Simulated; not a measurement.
# Band-structure calculation of AlN

- system: AlN (P6₃mc, 4 atoms in the cell)
- method: DFT with PBE, PAW plane waves, no spin polarisation

The structure derives from an entry of the Crystallography Open Database. It belongs to a series of runs on one base structure; here: semilocal partner. Figures and captions count atoms from 1; the log counts them from 0 in places.

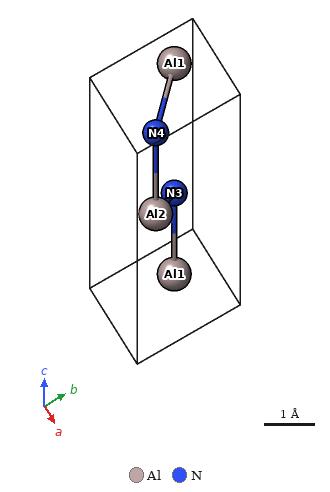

Fig. 1: The structure (ball-and-stick view of the cell of the calculation, seen at an oblique angle; atoms are numbered from 1 in the order of the input). Near neighbours in the crystal (not all of them lie inside the picture): Al has 4 N at 1.88 to 1.91 Å; N has 4 Al at 1.88 to 1.91 Å.

### Summary

```json
{"quantity": "outcome", "value": "converged"}
{"quantity": "space group (tolerance 0.01 Å)", "value": "P6₃mc (186)"}
{"quantity": "electrons treated", "value": "16"}
{"quantity": "free energy", "value": "−1848.4768 eV"}
{"quantity": "Fermi energy", "value": "9.529 eV"}
{"quantity": "gap on the k-point mesh", "value": "4.27 eV"}
{"quantity": "pressure", "value": "6.75 GPa"}
{"quantity": "largest force (length of the vector)", "value": "0.181 eV/Å"}
{"quantity": "hardware", "value": "1 thread of an Arm (aarch64) CPU, shared host"}
{"quantity": "wall time", "value": "47 s"}
{"quantity": "peak memory", "value": "0.3 GiB"}
```

### Notes

The program warns: the structure was made exactly symmetric. The cell is under a pressure of 6.8 GPa at this level, so it is not at its volume of zero pressure.

### Input file
```yaml
crystal:
  lattice:
    - [3.097944, 0.0, 0.0]
    - [-1.548972, 2.682903, 0.0]
    - [0.0, 0.0, 4.957109]
  atoms:
    - { symbol: Al, position: [0.33333, 0.66667, 0.0] }
    - { symbol: Al, position: [0.66666, 0.33333, 0.5] }
    - { symbol: "N", position: [0.33333, 0.66667, 0.385] }
    - { symbol: "N", position: [0.66666, 0.33333, 0.885] }
  symmetry: { tolerance: 0.0003 }
kpoints:
  mp_grid: { grid: [9, 9, 5], shift: [0, 0, 0] }
  band_path:
    path:
      - [0.0, 0.0, 0.0]
      - [0.5, 0.0, 0.0]
      - [0.33333333, 0.33333333, 0.0]
      - [0.0, 0.0, 0.0]
      - [0.0, 0.0, 0.5]
      - [0.5, 0.0, 0.5]
      - [0.33333333, 0.33333333, 0.5]
      - [0.0, 0.0, 0.5]
    npoints: 7
magnetization:
  spin_polarized: false
scf:
  occupations: { method: fermi_dirac, width: 0.0678 }
  lower_state_search: "off"
  max_iter: 200
hamiltonian:
  pseudopotentials: { kind: paw }
  xc: pbe
basis:
  ecutwfc: 420
  fft_grid_basis: typed
output:
  forces: true
  stress: true
  eigenvalues: true
  bader: true
  populations: true
  elf: true
  write_potential: true
  volumetric_format: npy
  dos:
    e_range: [-12, 8]
    de: 0.05
    projected: { site_lists: { Al: [Al], "N": ["N"] } }
checkpoint:
  read: saved_state
```

### Output
```
Warning: the atoms were moved onto the symmetric positions of the space group found under crystal.symmetry.tolerance 3.0e-4 (fractional; no operation is sought that the atoms, as they stand in a round, miss by more than twice it, and no atom is moved by as much as it), and the run uses the moved positions. Before a round's move an operation carried an atom to 1.55e-5 Å from where it should land, the largest such distance. Atom 0 (counting from 0) moved farthest, by 1.79e-5 Å; the longest move in fractions of the cell, of whichever atom, is 0.02 of the tolerance, in 1 round. To run the atoms as typed, lower crystal.symmetry.tolerance until the operations that they miss are no longer found, or set crystal.symmetry.detect: false (a key that needs symmetry detection or time reversal refuses this as the deck is read). The positions used, in the order of the run's atom list: position: [0.3333333333333333, 0.6666666666666666, 0.0]; position: [0.6666666666666667, 0.3333333333333333, 0.5]; position: [0.3333333333333333, 0.6666666666666666, 0.385]; position: [0.6666666666666667, 0.3333333333333333, 0.885]; The lattice was moved too: crystal.lattice misses the space group found at crystal.symmetry.tolerance 3.0e-4 in a digit that the deck types, which is why this is a warning: making the lattice exact moves one of its numbers by a whole unit of that number's last typed decimal, or more. The operation that it misses by the most changes a squared length by the fraction 3.10e-6. The run uses the lattice that is a stretch of the typed one, with no rotation, onto the one that keeps every operation to a double's rounding (on a very oblique basis the stretch itself rounds by more); the deck's lattice vector that moved farthest moved by 2.77e-6 Å. To run the lattice as typed, set crystal.symmetry.tolerance under 3.09e-6, the least fraction by which an operation that the lattice misses changes a squared length (the same key also sets how far an atom may lie from its image, so lowering it can lose operations that the atoms keep only within it), or set crystal.symmetry.detect: false, as for the atoms. crystal.lattice made exact, in Å and degrees: [[3.097946769260892, 0.0, 0.0], [-1.548973384630446, 2.6829006017518613, 0.0], [0.0, 0.0, 4.957109]]. Pasted over the deck's crystal.lattice, beside positions in fractional coordinates, it runs the same cell (given as lengths and angles, that cell in the form's own orientation, a rigid turn of the misfit's size from the one run here, for which a checkpoint.post_process_only pass over this run's state can be refused: where this run relaxes nothing, give such a pass this deck's own crystal.lattice, as typed; behind a relaxation, as crystal.lattice, the state's own cell, identity.cell in its checkpoint.json), and a matrix so pasted ends this notice, except on a very skew basis of the lattice, where the rounding of the pasted numbers themselves can read as a misfit: the cell is then moved again, and that move is told again. The lattice as run is in this notice's lattice.as_run_ang field (Run.prep()["deck_notices"] in Python, the deck_notice line of an events file, deck_notices of dft run --dry-run=json, or deck_notices in record.json in the deck's checkpoint.write directory).
Warning: checkpoint.read: basis.xc_grid differs: saved 1, current 2 (points along each axis for each point of the dense box; where the key is left out runs that use forces, runs that use the stress, dielectric runs by a finite field, finite-displacement phonons, runs of phonons.displacement_patterns under a GGA or a meta-GGA, phonons by method: dfpt, dielectric runs by the response, runs on support functions, runs on PAW files under a meta-GGA or a hybrid on one, runs at kind: all_electron or under a hybrid on a GGA, runs under a text's formulas of a gradient, and runs on PAW files that evaluate rPW86 or Becke's exchange or LYP's correlation can take a finer level, which can go by the root key accuracy; a number is taken as typed: the saved number, typed, holds this deck to the state's level, where the deck is accepted there); the SCF iterates at this deck's level from the saved density; a trajectory continued from that state goes on on another energy surface; basis.xc_grid: 1, typed and accepted, keeps it on the saved one
Engine: dft, aarch64-unknown-linux-gnu
Pseudopotentials: kind: paw
Pseudopotential: Al, paw, valence charge 3, recommended cutoff 420 eV (normal), Al.paw
Pseudopotential: N, paw, valence charge 5, recommended cutoff 420 eV (normal), N.paw
Functional definition: PBE
  parameter kappa = 0.804
  parameter beta = 0.06672455060314922
  exchange = pbe_x(kappa = kappa, mu = beta*pi^2/3)
  correlation = pbe_c(beta = beta)
Crystal: 4 atoms, lattice volume = 41.201 Å³
Basis set: ecut = 420 eV, 785 PW (Γ), exchange–correlation on 48×48×72 points (8 copies of the dense FFT grid, shifted against one another)
Bands: 12, of which v1, the nominal top of the filled ones, is band 8 counted from 1 (7 counted from 0)
Symmetry: 12 space group operations
Space group: P63mc (ITA 186), of the structure as read, at distance tolerance 1.0e-3 Å
k-points: 36 of 405 (time reversal used)
Non-local potential: Al, projectors of the file, l = 0: 2, l = 1: 2, l = 2: 1
Non-local potential: N, projectors of the file, l = 0: 2, l = 1: 2, l = 2: 1
PAW form: soft (Blöchl's): semilocal exchange-correlation on the pseudo side does not see the compensation charge
PAW one-centre angular grid: Al, 110 points (default); XC on 64 Gauss nodes
PAW one-centre angular grid: N, 110 points (default); XC on 64 Gauss nodes
Initial density: read from a saved state, or passed on in memory by an earlier SCF of this step, an earlier step, the calling program or the single point that the run made first
Initial wavefunctions: pseudopotential atomic-orbital guess
Functional: x = pbe(κ = 0.804, μ = 0.2195149727645171), c = pbe(β = 0.06672455060314922)
iter 1 solved again at ethr=8.84e-8 eV; its pass at ethr=3.10e-3 eV (dr2=1.42e-5 eV) is discarded
SCF iter   1: F=—  HF=-1848.476808 eV  |F-HF|=—  |Δ(HF+E_count)|=         —  Δρ=3.43e-4  dr2=9.91e-6  ethr=8.84e-8  ⟨swp⟩=2.9  Hψ=3931  notcnv=0
preconditioner: auto → none  [insulator: Δε(μ)=4.266 eV  Ē_g=13.246 eV  σ=0.068 eV  W_gap=1.00  n_scr=2 (ndim 8)  ℏωp=23.1 eV  f_vac=0.000  D(μ)=0.00/eV (n_scr^D=0)  ε∞_Penn≈4.1]
SCF iter   2: F=—  HF=-1848.476774 eV  |F-HF|=—  |Δ(HF+E_count)|=   3.38e-5  Δρ=1.71e-4  dr2=2.33e-6  ethr=6.19e-8  ⟨swp⟩=2.2  Hψ=700  notcnv=0
iter 3 did not close the SCF: its close was put off for the readings that it lacked (scf_convergence_deferred on its scf_iter line)
SCF iter   3: F=-1848.476812 eV  HF=-1848.476812 eV  |F-HF|=5.76e-8  |Δ(HF+E_count)|=   3.78e-5  Δρ=1.03e-5  dr2=2.21e-8  ethr=1.46e-8  ⟨swp⟩=2.7  Hψ=771  notcnv=0
iter 4 did not close the SCF: its close was put off for the readings that it lacked (scf_convergence_deferred on its scf_iter line)
SCF iter   4: F=-1848.476812 eV  HF=-1848.476812 eV  |F-HF|=1.44e-9  |Δ(HF+E_count)|=   6.36e-8  Δρ=2.19e-6  dr2=1.12e-9  ethr=1.38e-10  ⟨swp⟩=2.0  Hψ=662  notcnv=0
iter 5 did not close the SCF: its close was put off for the readings that it lacked (scf_convergence_deferred on its scf_iter line)
SCF iter   5: F=-1848.476812 eV  HF=-1848.476812 eV  |F-HF|=3.93e-11  |Δ(HF+E_count)|=   1.71e-9  Δρ=5.72e-7  dr2=9.88e-11  ethr=6.97e-12  ⟨swp⟩=2.0  Hψ=701  notcnv=0
SCF iter   6: F=-1848.476812 eV  HF=-1848.476812 eV  |F-HF|=1.23e-11  |Δ(HF+E_count)|=  8.64e-12  Δρ=1.22e-7  dr2=1.93e-12  ethr=1.00e-12  ⟨swp⟩=3.5  Hψ=1973  notcnv=0
SCF 1 converged in 6 iterations: F = -1848.476812 eV  dr2 = 1.93e-12
  greatest PAW one-centre occupation: 0.789 electrons in one spin orbital (limit 2), on the N atom at site 2 (counted from 0), in its partial waves of l = 0
NSCF: frozen V_eff on 50 k-points
SCF converged after 6 iterations
Free energy (F): -1848.476812 eV
Harris-Foulkes:  -1848.476812 eV  (|F-HF|=1.23e-11)
Internal energy: -1848.476812 eV  (E = F + TS)
E sigma→0 (E₀):  -1848.476812 eV
Fermi energy:    9.529287 eV
--- Per-component energies (eV) ---
  E_band       = 32.386224
  E_kinetic    = 320.243535
  E_local      = -445.602404  (includes V_loc(G=0)·N_el)
  E_nonlocal   = 111.107850
  E_hartree    = 154.924450
  E_xc         = -204.100960
  E_vxc        = -216.480596  (∫ρ·V_xc dr)
  E_paw        = -1190.519806  (= ΣΔE_a)
  E_vpaw       = -46.731264  (= ΣTr[D̂ρ^β])
  E_aug_tail   = 0.000195  (compensation charges beyond the density's cutoff)
  E_ewald      = -594.529672
  E_smearing   = -0.000000  (= −TS)
  E_closure    = 0.000000  (closes the sum)
  Σ components = -1848.476812   (vs F -1848.476812, Δ=0.00e0)
--- Forces (eV/Å), atoms counted from 1 ---
  atom   1  Al     0.00000000    -0.00000000     0.18086516
  atom   2  Al     0.00000000     0.00000000     0.18086516
  atom   3  N     -0.00000000     0.00000000    -0.18088636
  atom   4  N      0.00000000    -0.00000000    -0.18088636
  max |Σ_I F_I| component: 4.24e-5 eV/Å
--- Stress (GPa, compression-positive) ---
        7.483562       0.000000       0.000000
       -0.000000       7.483562       0.000000
        0.000000      -0.000000       5.285430
  P = ⅓ Tr σ = 6.7509 GPa (67.509 kbar)
--- Band table (eV; the first three rows and the last of 36) ---
  k-point 0: bands = ["-7.9591", "-5.7746", "1.2736", "6.4049", "6.4049", "7.0575", "7.0575", "7.3548", "11.6199", "14.0879", "18.0622", "18.5449"]
  k-point 1: bands = ["-7.8042", "-6.0714", "1.8079", "6.4635", "6.4635", "6.5140", "6.9914", "6.9914", "12.3003", "14.1800", "17.8155", "18.5083"]
  k-point 2: bands = ["-7.3629", "-6.7195", "3.1462", "4.8521", "6.6210", "6.6210", "6.8227", "6.8227", "13.4526", "14.1606", "17.5716", "18.1787"]
  k-point 35: bands = ["-5.3749", "-5.3749", "2.5006", "2.5006", "3.0550", "3.7506", "6.4049", "6.4049", "14.2036", "15.2132", "15.3338", "15.3338"]
--- Löwdin populations: 4 sites ---
  site symbol       q [e]
     0     Al      1.8951
     1     Al      1.8951
     2      N      6.0405
     3      N      6.0405
  spilling = 0.008054 (of n_electrons = 16.000000)
--- Bader charges: 4 sites ---
  site symbol  charge [e]  shift [e]
     0     Al      2.4399     0.0013
     1     Al      2.4399     0.0013
     2      N     -2.4399     0.0013
     3      N     -2.4399     0.0013
  estimated error of the sums over rays = 5.9e-4 e
```

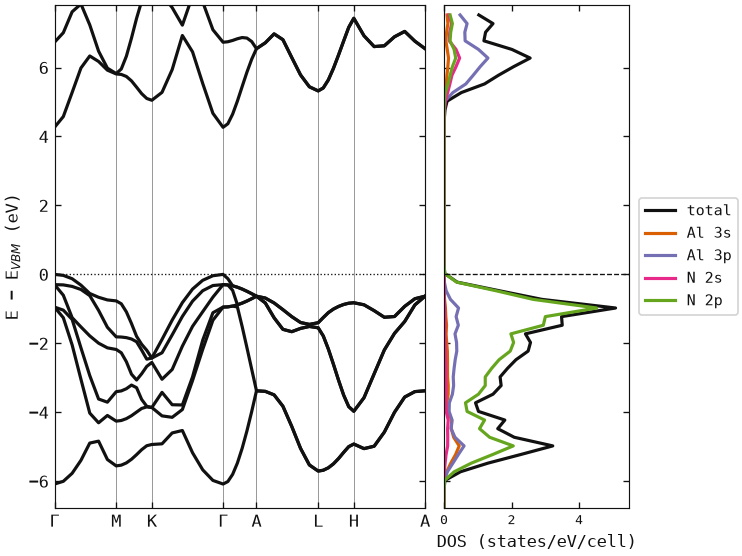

Fig. 2: Band structure along Γ–M–K–Γ–A–L–H–A and density of states (projected on Löwdin-orthogonalised atomic shells), with energies from the valence-band top. There is a gap of 4.27 eV on this path, direct, at Γ.

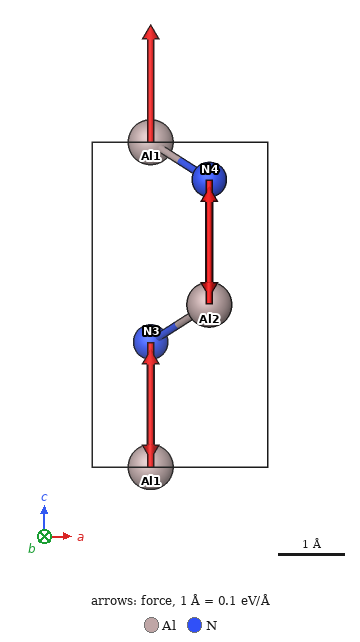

Fig. 3: Forces on the atoms as red arrows (ball-and-stick view of the cell of the calculation, along the b axis; atoms are numbered from 1 in the order of the input). The largest act on N3, N4 (0.18 eV/Å); Al1, Al2 (0.18 eV/Å). The geometry is not a stationary point of this energy.

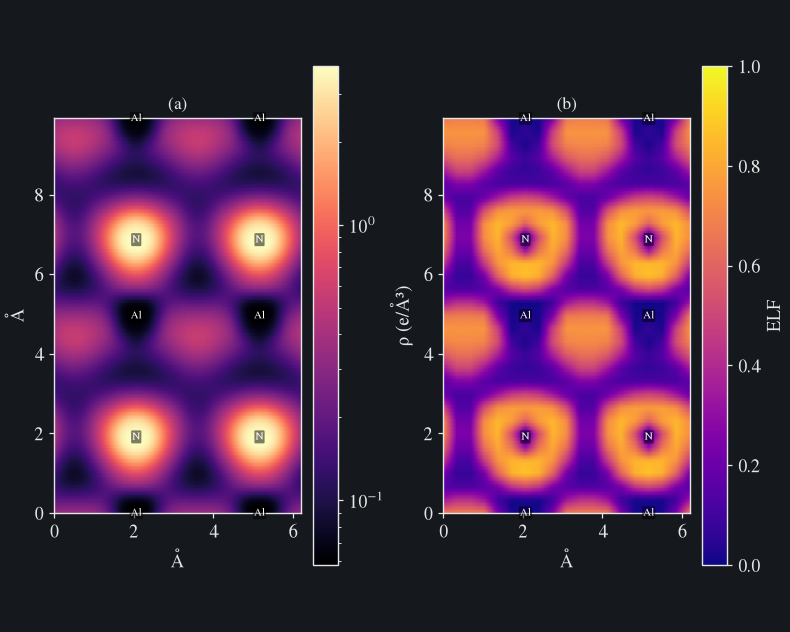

Fig. 4: (a) valence pseudo-density; (b) electron localisation function on the plane of lattice vectors 2 and 3 of the input at fractional height 0.333 along vector 1, 2 × 2 cells, interpolated from points about 0.3 Å apart. The plane passes within 0.2 Å of Al and N sites. The density in this plane falls to 0.059 e/Å³ at its lowest. The fields are smooth PAW fields, not the true ones close to the nuclei.

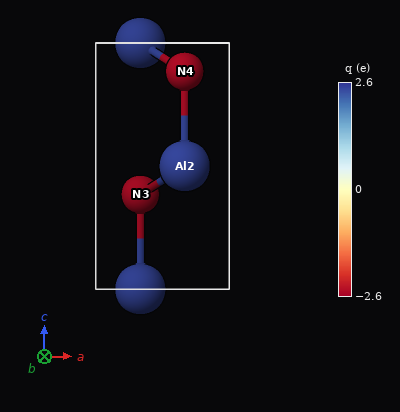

Fig. 5: Bader charges, as the colour of each atom (ball-and-stick view of the cell of the calculation, along the b axis; atoms are numbered from 1 in the order of the input). By element: Al +2.44 and N −2.44 e.
